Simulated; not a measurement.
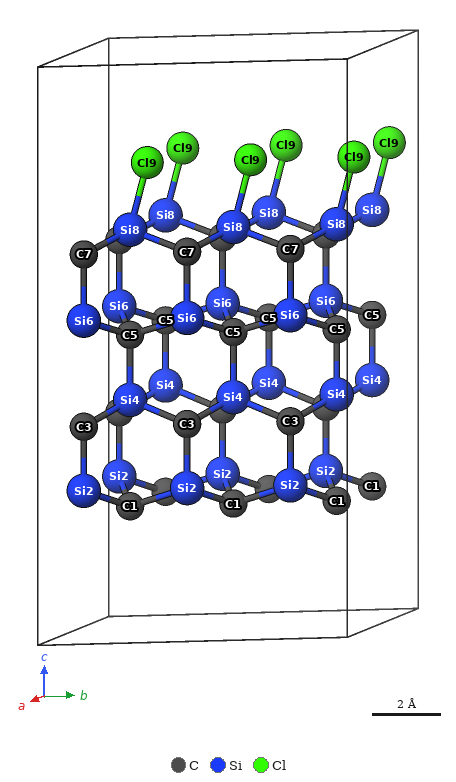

**Figure 1.** The input geometry (ball-and-stick view of the 2 × 3 repeat of the cell, with the vacuum cut short, seen slightly off an axis; atoms are numbered from 1 in the order of the input). An atom can appear more than once, as a periodic image. Near neighbours in the periodic cell (some may lie outside the picture): C has 3 Si at 1.89 Å; Si has 4 C at 1.88 to 1.97 Å; C has 4 Si at 1.87 to 1.97 Å; Si has 3 C at 1.87 Å and 1 Cl at 2.05 Å; Cl has 1 Si at 2.05 Å.

**Si₄C₄Cl: geometry relaxation (part 1 of 3)**

System: Si₄C₄Cl (slab, 9 atoms in the cell).
Method: DFT PBE, scalar-relativistic, plane waves, PAW, PAW set soft_1, spin-polarised.

The structure derives from an entry of the Crystallography Open Database. The input holds or restrains some coordinates. Forces given for the steps count only the free coordinates. Figures and captions count atoms from 1; the log counts them from 0 in places.

The input
```yaml
crystal:
  lattice:
    - [3.0920147208, 0.0, 0.0]
    - [-1.5460073604, 2.6777632971, 0.0]
    - [0.0, 0.0, 23.7337106667]
  atoms:
    - { symbol: C, position: [0.3333333333, 0.6666666667, 0.1685366463] }
    - { symbol: Si, position: [0.6666666667, 0.3333333333, 0.1950728568] }
    - { symbol: C, position: [0.6666666667, 0.3333333333, 0.2754272413] }
    - { symbol: Si, position: [0.3333333333, 0.6666666667, 0.3019634518] }
    - { symbol: C, position: [0.3333333333, 0.6666666667, 0.3835926047] }
    - { symbol: Si, position: [0.6666666667, 0.3333333333, 0.4085741933] }
    - { symbol: C, position: [0.6666666667, 0.3333333333, 0.4915765751] }
    - { symbol: Si, position: [0.3333333333, 0.6666666667, 0.5154571419] }
    - { symbol: Cl, position: [0.3333333333, 0.8333333333, 0.5992150441], spin: 1.0 }
basis:
  ecutwfc: 420
kpoints:
  mp_grid: { grid: [9, 9, 1] }
hamiltonian:
  xc: pbe
  pseudopotentials: { kind: paw, paw: { folder: soft_1 } }
scf:
  occupations: { method: gaussian, width: 0.05 }
output:
  forces: true
  eigenvalues: true
  populations: true
  write_density: true
  write_potential: true
  elf: true
  volumetric_format: npy
magnetization:
  spin_polarized: true
relax:
  adjacent_minimum: "off"
  f_tol: 0.025
  max_steps: 16
  constraints: [{ sites: [0, 1, 2, 3, 4, 5, 6, 7] }, { sites: [8], fix: xy }]
efield:
  axis: 3
  dipole_correction: true
  ramp_width: 0.04
```

Command:
```bash
dft run input.yaml --threads 1 --pin off --max-ram 3072MiB --backend cpu --events-out ev --progress --plain --runs-dir out
```

What the program printed
```
Engine: dft, x86_64-unknown-linux-gnu
Pseudopotentials: kind: paw
Pseudopotential: C, paw, valence charge 4, recommended cutoff 420 eV (normal), [file]
Pseudopotential: Si, paw, valence charge 4, recommended cutoff 420 eV (normal), [file]
Pseudopotential: Cl, paw, valence charge 7, recommended cutoff 420 eV (normal), [file]
Functional definition: PBE
  parameter kappa = 0.804
  parameter beta = 0.06672455060314922
  exchange = pbe_x(kappa = kappa, mu = beta*pi^2/3)
  correlation = pbe_c(beta = beta)
Crystal: 9 atoms, lattice volume = 196.508 Å³
Basis set: ecut = 420 eV, 3799 PW (Γ), exchange–correlation on 48×48×320 points (8 copies of the dense FFT grid, shifted against one another)
Bands: 29, of which v1, the nominal top of the filled ones, is band 20 counted from 1 (19 counted from 0)
Symmetry: 1 space group operations
k-points: 41 of 81 (time reversal used)
Non-local potential: C, projectors of the file, l = 0: 2, l = 1: 2, l = 2: 1
Non-local potential: Si, projectors of the file, l = 0: 2, l = 1: 2, l = 2: 1
Non-local potential: Cl, projectors of the file, l = 0: 2, l = 1: 2, l = 2: 1
PAW form: soft (Blöchl's): semilocal exchange-correlation on the pseudo side does not see the compensation charge
PAW one-centre angular grid: C, 110 points (default); XC on 64 Gauss nodes
PAW one-centre angular grid: Si, 110 points (default); XC on 64 Gauss nodes
PAW one-centre angular grid: Cl, 110 points (default); XC on 64 Gauss nodes
Initial density: superposition of atomic densities (neutral atoms: chi_scale 0, normalization atom)
Starting moments: Σ|m| = 1 μB on 1 of 9 sites
Initial wavefunctions: pseudopotential atomic-orbital guess
Functional: x = pbe(κ = 0.804, μ = 0.2195149727645171), c = pbe(β = 0.06672455060314922)
SCF iter   1: F=—  HF=-4633.992824 eV  |F-HF|=—  |Δ(HF+E_count)|=         —  Δρ=5.30e-2 (↑5.30e-2 ↓5.16e-2)  dr2=7.66e1  dr2_m=5.11e-2  M=0.586 μB ∫|m|=0.607 μB  β_m=0.30  ethr=3.10e-3  p=0.000 e·Å  D=3.32e-7 V/Å  ΔV_dip=-0.00 eV  dr2_dipole=4.31e1  V_vac-E_F(+/−)=8.61/8.61 eV  ⟨swp⟩=11.0  Hψ=17445  notcnv=0  defer=25
efield: sawtooth ramp at fractional position 0.8639 (placed from the atoms, in the widest stretch of the axis that holds none; the zero of the levels goes with the place), width 0.0400; the density the first Hamiltonian is built on has a dipole p = 0.000 e·Å; the dipole correction subtracts the counter field D = 3.32e-7 V/Å, which shifts the + side's vacuum level by -0.00 eV against the − side's; the planar-averaged density in the ramp window peaks in size at 4.7e-7 e/Å³
preconditioner: auto → LDOS  [metal: Δε(μ)=0.026 eV  Ē_g=12.251 eV  σ=0.050 eV  W_gap=0.27  n_scr=14 (ndim 8)  ℏωp=16.5 eV  f_vac=0.425  D(μ)=1.72/eV (n_scr^D=8)]
spin=Collinear: LDOS preconditioning applied to the charge; magnetization (m = ρ↑ − ρ↓) channel mixes plain (no charge-response kernel on spin).
SCF iter   2: F=—  HF=-4783.477504 eV  |F-HF|=—  |Δ(HF+E_count)|=    1.49e2  Δρ=1.23e-1 (↑1.18e-1 ↓1.23e-1)  dr2=6.06e3  dr2_m=1.47e-1  M=0.228 μB ∫|m|=0.311 μB  β_m=0.30  ethr=3.10e-3  p=1.462 e·Å  D=1.35e0 V/Å  ΔV_dip=-31.95 eV  dr2_dipole=4.92e3  V_vac-E_F(+/−)=-3.71/28.24 eV  ⟨swp⟩=22.2  Hψ=30751  notcnv=0  defer=469  κ⁻¹=1.0e0(r=1)
SCF iter   3: F=—  HF=-4630.138193 eV  |F-HF|=—  |Δ(HF+E_count)|=    1.53e2  Δρ=3.51e-2 (↑3.33e-2 ↓3.51e-2)  dr2=1.54e1  dr2_m=9.17e-2  M=0.003 μB ∫|m|=0.074 μB  β_m=0.30  ethr=3.10e-3  p=0.185 e·Å  D=1.71e-1 V/Å  ΔV_dip=-4.05 eV  dr2_dipole=1.98e0  V_vac-E_F(+/−)=5.10/9.15 eV  ⟨swp⟩=10.0  Hψ=17321  notcnv=0  defer=321  κ⁻¹=4.7e-4(r=2)
SCF iter   4: F=—  HF=-4628.125480 eV  |F-HF|=—  |Δ(HF+E_count)|=    2.01e0  Δρ=2.33e-2 (↑2.14e-2 ↓2.33e-2)  dr2=6.89e0  dr2_m=4.77e-2  M=0.002 μB ∫|m|=0.053 μB  β_m=0.30  ethr=3.10e-3  p=0.234 e·Å  D=2.16e-1 V/Å  ΔV_dip=-5.12 eV  dr2_dipole=1.89e0  V_vac-E_F(+/−)=3.69/8.81 eV  ⟨swp⟩=6.5  Hψ=6660  notcnv=0  defer=296  κ⁻¹=1.2e-4(r=3)
SCF iter   5: F=—  HF=-4626.990578 eV  |F-HF|=—  |Δ(HF+E_count)|=    1.13e0  Δρ=1.38e-2 (↑1.27e-2 ↓1.38e-2)  dr2=2.33e0  dr2_m=2.46e-2  M=0.004 μB ∫|m|=0.043 μB  β_m=0.30  ethr=3.10e-3  p=0.175 e·Å  D=1.61e-1 V/Å  ΔV_dip=-3.83 eV  dr2_dipole=9.29e-1  V_vac-E_F(+/−)=4.44/8.27 eV  ⟨swp⟩=5.2  Hψ=5831  notcnv=0  defer=292  κ⁻¹=9.3e-6(r=4)
SCF iter   6: F=—  HF=-4626.573892 eV  |F-HF|=—  |Δ(HF+E_count)|=   4.17e-1  Δρ=8.89e-3 (↑8.89e-3 ↓8.83e-3)  dr2=8.34e-1  dr2_m=1.27e-2  M=0.012 μB ∫|m|=0.042 μB  β_m=0.30  ethr=3.10e-3  p=0.097 e·Å  D=8.96e-2 V/Å  ΔV_dip=-2.13 eV  dr2_dipole=2.59e-1  V_vac-E_F(+/−)=5.52/7.65 eV  ⟨swp⟩=6.9  Hψ=5372  notcnv=0  defer=277  κ⁻¹=4.3e-6(r=5)
SCF iter   7: F=—  HF=-4626.507004 eV  |F-HF|=—  |Δ(HF+E_count)|=   6.69e-2  Δρ=1.02e-2 (↑1.02e-2 ↓8.96e-3)  dr2=3.38e0  dr2_m=2.64e-3  M=0.093 μB ∫|m|=0.103 μB  β_m=0.30  ethr=2.14e-3  p=0.059 e·Å  D=5.43e-2 V/Å  ΔV_dip=-1.29 eV  dr2_dipole=2.23e0  V_vac-E_F(+/−)=5.85/7.14 eV  ⟨swp⟩=5.5  Hψ=4522  notcnv=0  defer=315  κ⁻¹=2.7e-6(r=6)
SCF iter   8: F=—  HF=-4626.489117 eV  |F-HF|=—  |Δ(HF+E_count)|=   1.79e-2  Δρ=5.18e-3 (↑5.05e-3 ↓5.18e-3)  dr2=6.10e-1  dr2_m=5.45e-3  M=0.062 μB ∫|m|=0.081 μB  β_m=0.30  ethr=2.14e-3  p=0.093 e·Å  D=8.61e-2 V/Å  ΔV_dip=-2.04 eV  dr2_dipole=3.53e-1  V_vac-E_F(+/−)=5.24/7.28 eV  ⟨swp⟩=5.3  Hψ=3616  notcnv=0  defer=261  κ⁻¹=6.5e-7(r=7)
SCF iter   9: F=—  HF=-4626.501882 eV  |F-HF|=—  |Δ(HF+E_count)|=   1.28e-2  Δρ=4.65e-3 (↑3.17e-3 ↓4.65e-3)  dr2=5.39e-1  dr2_m=7.10e-3  M=0.155 μB ∫|m|=0.168 μB  β_m=0.73  ethr=1.56e-3  p=0.085 e·Å  D=7.81e-2 V/Å  ΔV_dip=-1.85 eV  dr2_dipole=4.03e-1  V_vac-E_F(+/−)=5.20/7.05 eV  ⟨swp⟩=3.4  Hψ=3580  notcnv=0  defer=247
Mixer restart at iter 9: flushing history
spin-set hold released at iteration 9 (site moments contracting): the magnetisation degrees of freedom join the quasi-Newton model from the next iteration; the mixer history was flushed
SCF iter  10: F=—  HF=-4626.473743 eV  |F-HF|=—  |Δ(HF+E_count)|=   2.81e-2  Δρ=5.92e-3 (↑4.90e-3 ↓5.92e-3)  dr2=3.92e-1  dr2_m=4.03e-2  M=0.499 μB ∫|m|=0.504 μB  β_m=0.44  ethr=1.38e-3  p=0.043 e·Å  D=3.98e-2 V/Å  ΔV_dip=-0.94 eV  dr2_dipole=1.88e-1  V_vac-E_F(+/−)=6.05/7.00 eV  ⟨swp⟩=5.9  Hψ=3590  notcnv=0  defer=255
density mixer auto → msr1: a metal under ldos (density of states about μ 0.70 of a free-electron gas's, 14 screened modes)
SCF iter  11: F=—  HF=-4626.575808 eV  |F-HF|=—  |Δ(HF+E_count)|=   1.02e-1  Δρ=7.64e-3 (↑7.64e-3 ↓7.41e-3)  dr2=1.36e-1  dr2_m=9.70e-2  M=0.953 μB ∫|m|=0.954 μB  β_m=0.30  ethr=1.01e-3  p=0.032 e·Å  D=2.98e-2 V/Å  ΔV_dip=-0.71 eV  dr2_dipole=3.41e-2  V_vac-E_F(+/−)=6.09/6.79 eV  ⟨swp⟩=4.5  Hψ=4059  notcnv=0  defer=280
SCF iter  12: F=-4626.564553 eV  HF=-4626.682393 eV  |F-HF|=1.18e-1  |Δ(HF+E_count)|=   1.07e-1  Δρ=4.60e-3 (↑4.41e-3 ↓4.60e-3)  dr2=1.25e-1  dr2_m=3.31e-2  M=0.996 μB ∫|m|=1.006 μB  β_m=0.18  ethr=3.48e-4  p=0.018 e·Å  D=1.63e-2 V/Å  ΔV_dip=-0.39 eV  dr2_dipole=4.77e-2  V_vac-E_F(+/−)=6.13/6.52 eV  ⟨swp⟩=4.1  Hψ=4430  notcnv=0  defer=264
SCF iter  13: F=-4626.635778 eV  HF=-4626.722796 eV  |F-HF|=8.70e-2  |Δ(HF+E_count)|=   4.04e-2  Δρ=2.03e-3 (↑1.82e-3 ↓2.03e-3)  dr2=8.51e-2  dr2_m=3.91e-3  M=0.987 μB ∫|m|=1.011 μB  β_m=0.45  ethr=3.20e-4  p=0.006 e·Å  D=5.32e-3 V/Å  ΔV_dip=-0.13 eV  dr2_dipole=1.47e-2  V_vac-E_F(+/−)=6.06/6.19 eV  ⟨swp⟩=4.7  Hψ=4537  notcnv=0  defer=299
SCF iter  14: F=-4626.670592 eV  HF=-4626.674496 eV  |F-HF|=3.90e-3  |Δ(HF+E_count)|=   4.83e-2  Δρ=4.52e-3 (↑4.52e-3 ↓4.17e-3)  dr2=4.36e-2  dr2_m=3.22e-2  M=0.986 μB ∫|m|=1.051 μB  β_m=0.73  ethr=2.18e-4  p=-0.024 e·Å  D=-2.23e-2 V/Å  ΔV_dip=0.53 eV  dr2_dipole=2.23e-3  V_vac-E_F(+/−)=6.09/5.56 eV  ⟨swp⟩=6.0  Hψ=5647  notcnv=0  defer=291
SCF iter  15: F=-4626.700502 eV  HF=-4626.707952 eV  |F-HF|=7.45e-3  |Δ(HF+E_count)|=   3.35e-2  Δρ=2.22e-3 (↑2.19e-3 ↓2.22e-3)  dr2=1.78e-2  dr2_m=7.35e-3  M=0.982 μB ∫|m|=1.033 μB  β_m=0.59  ethr=1.12e-4  p=-0.028 e·Å  D=-2.60e-2 V/Å  ΔV_dip=0.62 eV  dr2_dipole=1.22e-3  V_vac-E_F(+/−)=6.06/5.44 eV  ⟨swp⟩=4.7  Hψ=5630  notcnv=0  defer=321
SCF iter  16: F=-4626.704974 eV  HF=-4626.715496 eV  |F-HF|=1.05e-2  |Δ(HF+E_count)|=   7.54e-3  Δρ=6.02e-4 (↑4.31e-4 ↓6.02e-4)  dr2=7.47e-3  dr2_m=1.13e-4  M=0.978 μB ∫|m|=1.018 μB  β_m=0.79  ethr=4.56e-5  p=-0.026 e·Å  D=-2.38e-2 V/Å  ΔV_dip=0.56 eV  dr2_dipole=3.75e-3  V_vac-E_F(+/−)=6.19/5.63 eV  ⟨swp⟩=4.2  Hψ=4607  notcnv=0  defer=265
SCF iter  17: F=-4626.709407 eV  HF=-4626.707048 eV  |F-HF|=2.36e-3  |Δ(HF+E_count)|=   8.45e-3  Δρ=1.79e-3 (↑1.79e-3 ↓1.55e-3)  dr2=3.76e-3  dr2_m=4.84e-3  M=0.981 μB ∫|m|=1.011 μB  β_m=0.74  ethr=1.92e-5  p=-0.018 e·Å  D=-1.68e-2 V/Å  ΔV_dip=0.40 eV  dr2_dipole=5.26e-4  V_vac-E_F(+/−)=6.16/5.76 eV  ⟨swp⟩=3.8  Hψ=4905  notcnv=0  defer=269
SCF iter  18: F=-4626.713941 eV  HF=-4626.712151 eV  |F-HF|=1.79e-3  |Δ(HF+E_count)|=   5.10e-3  Δρ=1.05e-3 (↑1.05e-3 ↓9.08e-4)  dr2=5.16e-4  dr2_m=1.69e-3  M=0.985 μB ∫|m|=1.019 μB  β_m=0.75  ethr=9.65e-6  p=-0.021 e·Å  D=-1.94e-2 V/Å  ΔV_dip=0.46 eV  dr2_dipole=7.50e-6  V_vac-E_F(+/−)=6.17/5.70 eV  ⟨swp⟩=2.5  Hψ=3952  notcnv=0  defer=255
SCF iter  19: F=-4626.714703 eV  HF=-4626.714756 eV  |F-HF|=5.30e-5  |Δ(HF+E_count)|=   2.60e-3  Δρ=7.10e-5 (↑7.10e-5 ↓5.01e-5)  dr2=4.38e-5  dr2_m=4.85e-6  M=0.986 μB ∫|m|=1.025 μB  β_m=0.76  ethr=1.32e-6  p=-0.025 e·Å  D=-2.29e-2 V/Å  ΔV_dip=0.54 eV  dr2_dipole=2.39e-5  V_vac-E_F(+/−)=6.15/5.61 eV  ⟨swp⟩=3.4  Hψ=5105  notcnv=0  defer=254
SCF iter  20: F=-4626.714754 eV  HF=-4626.714758 eV  |F-HF|=4.28e-6  |Δ(HF+E_count)|=   2.10e-6  Δρ=2.49e-5 (↑1.67e-5 ↓2.49e-5)  dr2=4.57e-6  dr2_m=3.12e-7  M=0.986 μB ∫|m|=1.026 μB  β_m=0.70  ethr=4.01e-8  p=-0.026 e·Å  D=-2.37e-2 V/Å  ΔV_dip=0.56 eV  dr2_dipole=1.50e-6  V_vac-E_F(+/−)=6.16/5.59 eV  ⟨swp⟩=31.4  Hψ=37073  notcnv=0
SCF iter  21: F=-4626.714758 eV  HF=-4626.714758 eV  |F-HF|=7.37e-7  |Δ(HF+E_count)|=   4.26e-7  Δρ=7.34e-6 (↑7.34e-6 ↓7.21e-6)  dr2=7.10e-7  dr2_m=6.49e-8  M=0.986 μB ∫|m|=1.026 μB  ethr=1.17e-8  p=-0.026 e·Å  D=-2.38e-2 V/Å  ΔV_dip=0.56 eV  dr2_dipole=2.62e-7  V_vac-E_F(+/−)=6.16/5.59 eV  ⟨swp⟩=16.7  Hψ=22474  notcnv=0
at 1 of the mixer's solves, the last at iteration 11, it left a direction of its history that read negative out of its fit and stepped the other way along it
SCF 1 converged in 21 iterations: F = -4626.714758 eV  dr2 = 7.10e-7
  greatest PAW one-centre occupation: 0.910 electrons in one spin orbital (limit 2), on the Cl atom at site 8 (counted from 0), in its partial waves of l = 0
relax step   1: F+E_penalty+E_count = -4626.71475774 eV  Δ(F+E_penalty+E_count) = +0.000e0 eV  max|allowed force component| = 4.190e-1 eV/Å  Δτ_max = 0.0000 Å  (21 SCF iters, dr2 threshold 1.56e-5 eV, accepted)
Initial density: handed on by an earlier stage of this run
Starting moments: Σ|m| = 1 μB on 1 of 9 sites; this step starts from the density that it was given
Initial wavefunctions: those handed on with the density
iter 1 solved again at ethr=1.64e-5 eV; its pass at ethr=3.10e-3 eV (dr2=6.41e-3 eV) is discarded
SCF iter   1: F=—  HF=-4626.720860 eV  |F-HF|=—  |Δ(HF+E_count)|=         —  Δρ=7.48e-4 (↑5.24e-4 ↓7.48e-4)  dr2=6.73e-3  dr2_m=2.26e-4  M=0.981 μB ∫|m|=1.025 μB  β_m=1.20  ethr=1.64e-5  p=-0.026 e·Å  D=-2.38e-2 V/Å  ΔV_dip=0.56 eV  dr2_dipole=6.36e-5  V_vac-E_F(+/−)=6.14/5.58 eV  ⟨swp⟩=2.4  Hψ=8104  notcnv=0  defer=303
efield: sawtooth ramp at fractional position 0.8639 (handed on by an earlier solve), width 0.0400; the density the first Hamiltonian is built on has a dipole p = -0.026 e·Å; the dipole correction subtracts the counter field D = -2.38e-2 V/Å, which shifts the + side's vacuum level by +0.56 eV against the − side's; the planar-averaged density in the ramp window peaks in size at 6.7e-7 e/Å³
preconditioner: auto → none  [insulator: Δε(μ)=0.120 eV  Ē_g=11.538 eV  σ=0.050 eV  W_gap=0.75  n_scr=14 (ndim 8)  ℏωp=16.5 eV  f_vac=0.435  D(μ)=0.58/eV (n_scr^D=4)  ε∞_Penn≈3.1]
SCF iter   2: F=—  HF=-4626.720377 eV  |F-HF|=—  |Δ(HF+E_count)|=   4.82e-4  Δρ=3.08e-4 (↑2.92e-4 ↓3.08e-4)  dr2=3.57e-3  dr2_m=6.68e-6  M=0.978 μB ∫|m|=1.018 μB  β_m=1.20  ethr=1.64e-5  p=-0.029 e·Å  D=-2.70e-2 V/Å  ΔV_dip=0.64 eV  dr2_dipole=4.22e-4  V_vac-E_F(+/−)=6.24/5.60 eV  ⟨swp⟩=2.6  Hψ=3616  notcnv=0  defer=303  κ⁻¹=1.0e0(r=1)
density mixer auto → broyden: gapped, with few screened modes (density of states about μ 0.40 of a free-electron gas's, 14 screened modes)
SCF iter   3: F=—  HF=-4626.720295 eV  |F-HF|=—  |Δ(HF+E_count)|=   8.22e-5  Δρ=3.17e-4 (↑2.46e-4 ↓3.17e-4)  dr2=6.63e-3  dr2_m=1.58e-5  M=0.989 μB ∫|m|=1.028 μB  β_m=1.20  ethr=9.16e-6  p=-0.024 e·Å  D=-2.21e-2 V/Å  ΔV_dip=0.53 eV  dr2_dipole=4.95e-3  V_vac-E_F(+/−)=6.16/5.64 eV  ⟨swp⟩=2.1  Hψ=2844  notcnv=0  defer=303  κ⁻¹=2.7e-1(r=2)
SCF iter   4: F=—  HF=-4626.719904 eV  |F-HF|=—  |Δ(HF+E_count)|=   3.91e-4  Δρ=2.00e-4 (↑1.78e-4 ↓2.00e-4)  dr2=7.60e-4  dr2_m=1.73e-6  M=0.978 μB ∫|m|=1.018 μB  β_m=1.20  ethr=9.16e-6  p=-0.029 e·Å  D=-2.65e-2 V/Å  ΔV_dip=0.63 eV  dr2_dipole=5.33e-4  V_vac-E_F(+/−)=6.21/5.58 eV  ⟨swp⟩=1.1  Hψ=2632  notcnv=0  defer=303  κ⁻¹=8.4e-3(r=3)
SCF iter   5: F=—  HF=-4626.719832 eV  |F-HF|=—  |Δ(HF+E_count)|=   7.18e-5  Δρ=1.22e-4 (↑1.22e-4 ↓1.21e-4)  dr2=7.77e-5  dr2_m=7.29e-8  M=0.981 μB ∫|m|=1.020 μB  β_m=1.20  ethr=1.95e-6  p=-0.027 e·Å  D=-2.49e-2 V/Å  ΔV_dip=0.59 eV  dr2_dipole=5.07e-6  V_vac-E_F(+/−)=6.19/5.60 eV  ⟨swp⟩=1.5  Hψ=2761  notcnv=0  defer=303  κ⁻¹=1.2e-3(r=4)
SCF iter   6: F=-4626.719816 eV  HF=-4626.719818 eV  |F-HF|=2.07e-6  |Δ(HF+E_count)|=   1.41e-5  Δρ=5.16e-5 (↑5.16e-5 ↓5.01e-5)  dr2=9.14e-6  dr2_m=2.29e-8  M=0.981 μB ∫|m|=1.020 μB  ethr=2.81e-8  p=-0.027 e·Å  D=-2.48e-2 V/Å  ΔV_dip=0.59 eV  dr2_dipole=3.38e-7  V_vac-E_F(+/−)=6.18/5.59 eV  ⟨swp⟩=21.1  Hψ=28185  notcnv=0
SCF 2 converged in 6 iterations: F = -4626.719816 eV  dr2 = 9.14e-6
relax step   2: F+E_penalty+E_count = -4626.71981592 eV  Δ(F+E_penalty+E_count) = -5.058e-3 eV  max|allowed force component| = 1.675e-2 eV/Å  Δτ_max = 0.0236 Å  (6 SCF iters, dr2 threshold 1.10e-5 eV, accepted)
iter 1 solved again at ethr=2.34e-8 eV; its pass at ethr=3.10e-3 eV (dr2=9.14e-6 eV) is discarded
```

Cost: the PBE relaxation behind this (9 atoms in its input) took 2.2 min of wall time on one thread of Intel Xeon 6975P-C (Granite Rapids), with a peak memory of 0.72 GiB. The host was shared, and the program was a development build.
